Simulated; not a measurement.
Run report: Al₁₆HO₂₄, single-point calculation (part 2 of 2)

The same run, continued: Al₁₆HO₂₄ (defect cell, 41 atoms in the cell); DFT PBE, scalar-relativistic, plane waves, PAW, spin-polarised; cutoff 420 eV, 3×3×3 k-mesh, Gaussian smearing of 0.05 eV, collinear spins. The structure derives from a Materials Project entry.

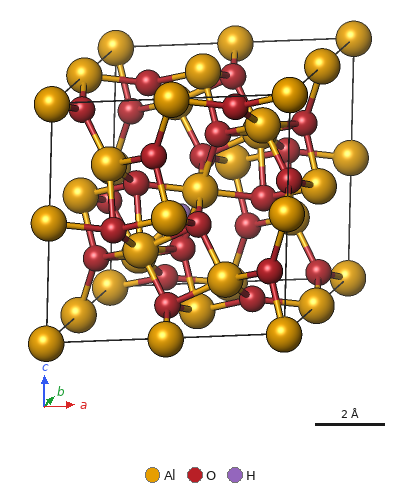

**Figure 1.** The input geometry (ball-and-stick view of the cell of the calculation, seen slightly off an axis). An atom can appear more than once, as a periodic image.

### Output, continued
```
--- Band table (eV; the first three rows and the last of 28) ---
  k-point 0 ↑: bands = ["-12.1584", "-10.9134", "-10.9131", "-10.8968", "-10.8869", "-10.8864", "-10.8669", "-9.9551", "-9.9549", "-9.9409", "-9.7880", "-9.7506", "-9.7498", "-9.7497", "-9.5485", "-9.5075", "-9.5072", "-9.4467", "-9.4466", "-9.4174", "-9.4173", "-9.2215", "-9.2214", "-9.2013", "0.3932", "0.7338", "0.8889", "0.8892", "1.4977", "1.6698", "1.8817", "1.8819", "1.9598", "1.9600", "2.0133", "2.0135", "2.0395", "2.1327", "2.4854", "2.5164", "2.5165", "2.5522", "2.5523", "2.5931", "2.6185", "2.6188", "2.9526", "3.2126", "3.2127", "3.7181", "3.8521", "3.8524", "3.9471", "4.0828", "4.1459", "4.1461", "4.1534", "4.6426", "4.7531", "4.7532", "4.8221", "4.8294", "4.8295", "5.0010", "5.0332", "5.0333", "5.3074", "5.3075", "5.3393", "5.3867", "5.4928", "5.4931", "5.6404", "5.6406", "5.8253", "5.8622", "5.8624", "6.0219", "6.0221", "6.1054", "6.1730", "6.1731", "6.2290", "6.2292", "6.2465", "6.3027", "6.3029", "6.5279", "6.5719", "6.5721", "6.6289", "6.6473", "6.6475", "6.9843", "7.0181", "7.0182", "9.1825", "13.3679", "15.9700", "16.3967", "16.3970", "16.4655", "16.4656", "16.4694", "16.9162", "17.0083", "17.0085", "17.1239", "17.3240", "17.3243", "17.4168", "17.7795", "17.7797", "17.8114", "17.9188", "18.2962", "18.2965", "18.3932", "18.5091", "18.5095", "18.7327", "18.7501", "18.7503", "19.2216", "19.2456", "19.2463", "19.3787", "19.4674", "19.4678", "19.5005", "19.6966", "19.6968", "19.7656", "19.8345", "19.8346", "20.1491", "20.2478", "20.5003", "20.5006"]
  k-point 1 ↑: bands = ["-11.9939", "-11.5344", "-10.9946", "-10.9735", "-10.7042", "-10.6871", "-10.2799", "-10.1924", "-10.1717", "-9.8942", "-9.8420", "-9.7902", "-9.7551", "-9.7363", "-9.6604", "-9.6258", "-9.4596", "-9.3826", "-9.3641", "-9.3453", "-9.2914", "-9.2255", "-9.2179", "-9.2056", "0.5627", "0.7777", "0.9915", "1.1002", "1.3289", "1.4925", "1.6072", "1.6900", "1.7263", "1.8347", "1.9108", "2.0268", "2.1046", "2.1569", "2.2723", "2.3012", "2.3395", "2.4388", "2.6286", "2.7972", "2.8294", "2.9904", "3.0630", "3.1340", "3.5420", "3.5729", "3.8256", "3.8766", "4.0423", "4.1086", "4.1957", "4.3697", "4.4473", "4.5487", "4.6493", "4.6717", "4.8028", "4.9002", "4.9778", "5.0740", "5.1343", "5.1491", "5.1959", "5.3212", "5.4528", "5.4718", "5.5084", "5.5762", "5.6257", "5.6620", "5.6764", "5.7339", "5.8386", "5.8522", "5.8913", "6.0888", "6.1082", "6.1285", "6.2233", "6.2453", "6.2645", "6.3207", "6.3679", "6.4185", "6.5479", "6.5892", "6.6046", "6.6552", "6.7418", "6.7856", "6.9147", "7.0034", "9.2137", "14.0178", "15.4175", "16.3446", "16.3804", "16.4550", "16.6359", "16.7878", "16.9126", "16.9632", "17.0012", "17.1262", "17.2871", "17.3046", "17.3590", "17.4449", "17.5871", "17.7858", "18.0288", "18.1391", "18.1928", "18.3140", "18.3686", "18.4355", "18.5307", "18.6890", "18.7877", "18.9721", "19.0333", "19.2477", "19.3585", "19.6066", "19.6670", "19.7616", "19.8678", "20.0233", "20.0589", "20.1357", "20.2487", "20.3009", "20.3744", "20.6256", "20.6700"]
  k-point 2 ↑: bands = ["-11.9939", "-11.5344", "-10.9947", "-10.9734", "-10.7041", "-10.6872", "-10.2796", "-10.1928", "-10.1714", "-9.8944", "-9.8419", "-9.7904", "-9.7551", "-9.7361", "-9.6605", "-9.6257", "-9.4595", "-9.3826", "-9.3641", "-9.3453", "-9.2914", "-9.2256", "-9.2180", "-9.2055", "0.5627", "0.7778", "0.9912", "1.1004", "1.3288", "1.4927", "1.6073", "1.6900", "1.7263", "1.8347", "1.9109", "2.0265", "2.1049", "2.1569", "2.2720", "2.3014", "2.3395", "2.4387", "2.6287", "2.7972", "2.8295", "2.9903", "3.0631", "3.1340", "3.5419", "3.5733", "3.8256", "3.8766", "4.0421", "4.1084", "4.1959", "4.3697", "4.4473", "4.5488", "4.6492", "4.6717", "4.8028", "4.9000", "4.9778", "5.0739", "5.1342", "5.1491", "5.1958", "5.3213", "5.4527", "5.4719", "5.5084", "5.5763", "5.6256", "5.6618", "5.6767", "5.7339", "5.8383", "5.8526", "5.8912", "6.0888", "6.1081", "6.1284", "6.2234", "6.2456", "6.2645", "6.3205", "6.3682", "6.4181", "6.5483", "6.5890", "6.6044", "6.6553", "6.7417", "6.7855", "6.9148", "7.0033", "9.2136", "14.0178", "15.4174", "16.3446", "16.3804", "16.4550", "16.6360", "16.7879", "16.9126", "16.9633", "17.0009", "17.1261", "17.2871", "17.3048", "17.3592", "17.4448", "17.5871", "17.7859", "18.0287", "18.1392", "18.1931", "18.3136", "18.3687", "18.4355", "18.5306", "18.6893", "18.7875", "18.9719", "19.0333", "19.2481", "19.3585", "19.6069", "19.6670", "19.7615", "19.8679", "20.0235", "20.0587", "20.1356", "20.2484", "20.3008", "20.3744", "20.6253", "20.6704"]
  k-point 13 ↓: bands = ["-11.6254", "-11.6089", "-11.2266", "-11.2067", "-10.6303", "-10.6216", "-10.3746", "-10.3298", "-10.0288", "-10.0148", "-9.7337", "-9.7120", "-9.6684", "-9.6206", "-9.5581", "-9.5322", "-9.4036", "-9.3594", "-9.3329", "-9.3011", "-9.2623", "-9.2373", "-9.2299", "-9.2119", "0.6928", "0.9034", "0.9627", "1.0403", "1.0487", "1.1759", "1.1985", "1.5862", "1.8897", "1.9406", "2.0491", "2.1645", "2.2211", "2.2669", "2.3951", "2.4731", "2.5001", "2.5205", "2.7963", "2.8642", "2.9953", "3.0711", "3.2094", "3.4041", "3.4708", "3.6145", "3.8922", "3.9555", "4.1064", "4.1850", "4.3172", "4.3563", "4.5229", "4.5770", "4.6621", "4.6804", "4.7281", "4.7956", "4.8523", "4.9198", "5.0152", "5.1307", "5.2744", "5.3273", "5.3690", "5.3893", "5.5131", "5.6150", "5.6675", "5.7288", "5.7594", "5.8093", "5.8533", "5.9581", "5.9830", "6.0148", "6.0637", "6.1626", "6.1702", "6.2041", "6.2228", "6.2482", "6.3941", "6.4296", "6.6736", "6.7249", "6.7463", "6.7584", "6.8229", "6.8699", "6.9087", "6.9159", "11.6127", "15.0907", "15.5470", "15.8076", "16.0116", "16.1895", "16.4452", "16.6132", "16.7359", "16.8836", "16.9316", "16.9920", "17.1248", "17.3300", "17.4964", "17.7227", "17.8681", "17.9273", "18.1111", "18.2053", "18.2497", "18.5187", "18.6737", "18.7832", "18.8887", "18.9507", "19.0191", "19.0829", "19.0957", "19.2214", "19.2902", "19.3329", "19.5081", "19.6214", "19.7444", "19.9668", "20.0836", "20.0971", "20.1703", "20.3763", "20.4390", "20.5990", "20.6546"]
--- Löwdin populations: 41 sites ---
  site symbol       q [e]    m [muB]
     0     Al      1.7187     0.0005
     1     Al      1.7187     0.0005
     2     Al      1.7308    -0.0023
     3     Al      1.7187     0.0005
     4     Al      1.7080    -0.0016
     5     Al      1.7080    -0.0016
     6     Al      1.7070     0.0012
     7     Al      1.7080    -0.0016
     8     Al      1.6966     0.0019
     9     Al      1.6966     0.0019
    10     Al      1.7715     0.0476
    11     Al      1.6966     0.0019
    12     Al      1.6965     0.0021
    13     Al      1.6965     0.0021
    14     Al      1.6984     0.0003
    15     Al      1.6964     0.0021
    16      O      6.7900     0.0502
    17      O      6.7967     0.0031
    18      O      6.7968     0.0005
    19      O      6.7979     0.0014
    20      O      6.7894     0.0368
    21      O      6.7973     0.0009
    22      O      6.7972    -0.0002
    23      O      6.7972     0.0024
    24      O      6.7972     0.0024
    25      O      6.7893     0.0368
    26      O      6.7972    -0.0002
    27      O      6.7974     0.0009
    28      O      6.7967     0.0031
    29      O      6.7979     0.0014
    30      O      6.7968     0.0005
    31      O      6.7900     0.0502
    32      O      6.7978     0.0014
    33      O      6.7900     0.0501
    34      O      6.7968     0.0005
    35      O      6.7967     0.0031
    36      O      6.7974     0.0009
    37      O      6.7972     0.0024
    38      O      6.7972    -0.0002
    39      O      6.7893     0.0369
    40      H      0.9437     0.6451
  spilling = 0.008301 (of n_electrons = 193.000000)
--- Bader charges: 41 sites ---
  site symbol  charge [e]  shift [e]    m [muB]
     0     Al      2.5510     0.0018     0.0004
     1     Al      2.5510     0.0018     0.0004
     2     Al      2.5503     0.0017    -0.0008
     3     Al      2.5510     0.0018     0.0004
     4     Al      2.5616     0.0017    -0.0002
     5     Al      2.5616     0.0017    -0.0002
     6     Al      2.5618     0.0017     0.0000
     7     Al      2.5616     0.0017    -0.0002
     8     Al      2.5365     0.0021     0.0008
     9     Al      2.5366     0.0021     0.0008
    10     Al      2.5248     0.0020     0.0153
    11     Al      2.5365     0.0021     0.0008
    12     Al      2.5370     0.0022     0.0011
    13     Al      2.5370     0.0022     0.0011
    14     Al      2.5372     0.0021     0.0002
    15     Al      2.5370     0.0022     0.0011
    16      O     -1.6872     0.0013     0.0623
    17      O     -1.6952     0.0013     0.0034
    18      O     -1.6975     0.0013     0.0006
    19      O     -1.6970     0.0013     0.0020
    20      O     -1.6860     0.0013     0.0483
    21      O     -1.6978     0.0013     0.0013
    22      O     -1.6968     0.0013    -0.0001
    23      O     -1.6961     0.0013     0.0032
    24      O     -1.6961     0.0013     0.0032
    25      O     -1.6859     0.0013     0.0483
    26      O     -1.6968     0.0013    -0.0001
    27      O     -1.6978     0.0013     0.0013
    28      O     -1.6952     0.0013     0.0034
    29      O     -1.6971     0.0013     0.0020
    30      O     -1.6975     0.0013     0.0006
    31      O     -1.6872     0.0013     0.0623
    32      O     -1.6970     0.0013     0.0020
    33      O     -1.6872     0.0013     0.0622
    34      O     -1.6975     0.0013     0.0006
    35      O     -1.6952     0.0013     0.0034
    36      O     -1.6978     0.0013     0.0013
    37      O     -1.6961     0.0013     0.0032
    38      O     -1.6968     0.0013    -0.0001
    39      O     -1.6859     0.0013     0.0484
    40      H     -0.0721     0.0001     0.6160
  estimated error of the sums over rays = 3.6e-4 e
```

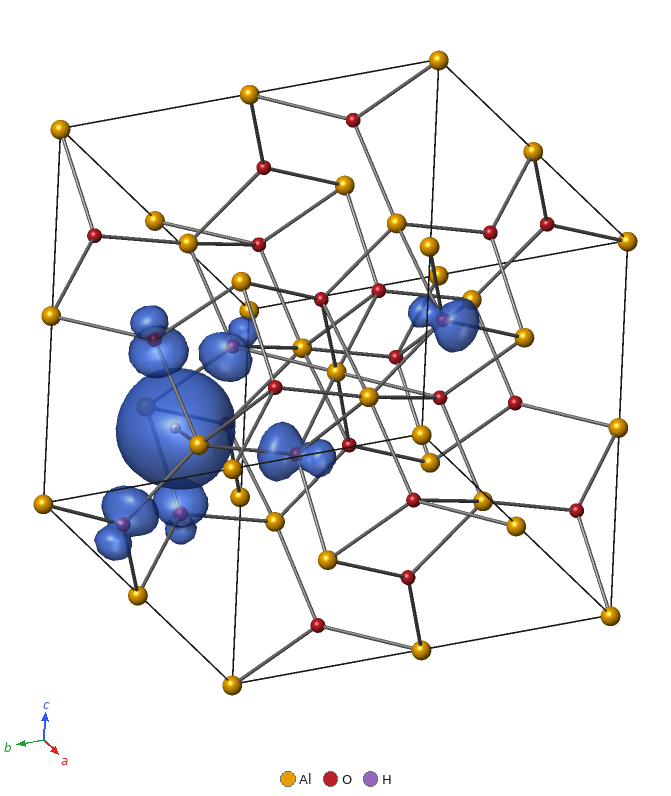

**Figure 2.** Isosurfaces of the magnetisation density (up minus down) at +0.03 (blue) and −0.03 e/Å³ (red), seen at an oblique angle. Sticks mark near contacts. The outline is the calculation cell. The largest spin moments sit on H: +0.5 μB in one cell of 41 atoms: a single local moment. The cell of the calculation (41 atoms) carries 1.0 μB net. Only one sign reaches the isovalue. In a PAW calculation such maps are meaningful between the atoms, not at the nuclei.

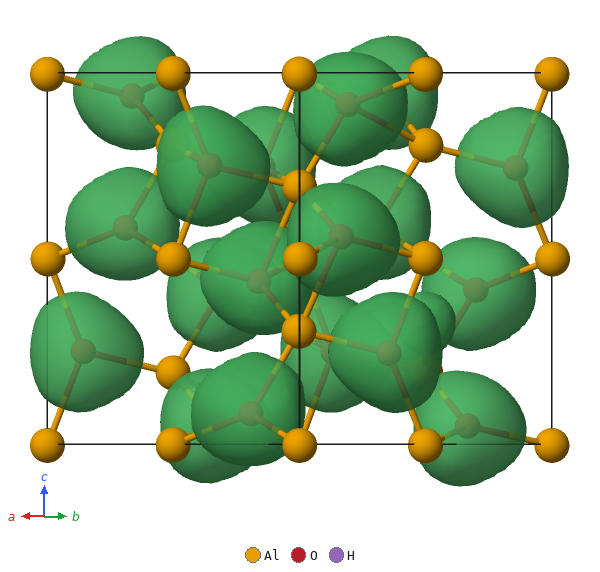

**Figure 3.** Isosurface of the valence charge density (pseudo) at 0.3 e/Å³ (green), seen along [110]. Sticks mark near contacts. The outline is the calculation cell. At this value the density breaks into separate islands; it holds about 80 % of the electrons treated as valence. It is pinched off along the Al–H (1.84 Å) contacts. On the grid the lowest density along these lines, outside the cores, is 0.57 e/Å³ (Al–O, 1.82 Å), 0.22 e/Å³ (Al–H, 1.84 Å), 0.49 e/Å³ (Al–O, 1.89 Å) and 0.45 e/Å³ (Al–O, 1.93 Å).

### Results in brief

```tsv
quantity	value
outcome	converged
electrons treated	193
free energy	−22288.2515 eV
Fermi energy	10.324 eV
gap on the k-point mesh	2.22 eV
net moment of the cell	1.00 μB
integrated absolute moment	1.05 μB
largest force (length of the vector)	0.025 eV/Å
hardware	4 threads of Arm Neoverse V2, 24 GiB of memory available, shared host
wall time	2.7 min (CPU time 10 min)
peak memory	1.8 GiB
```
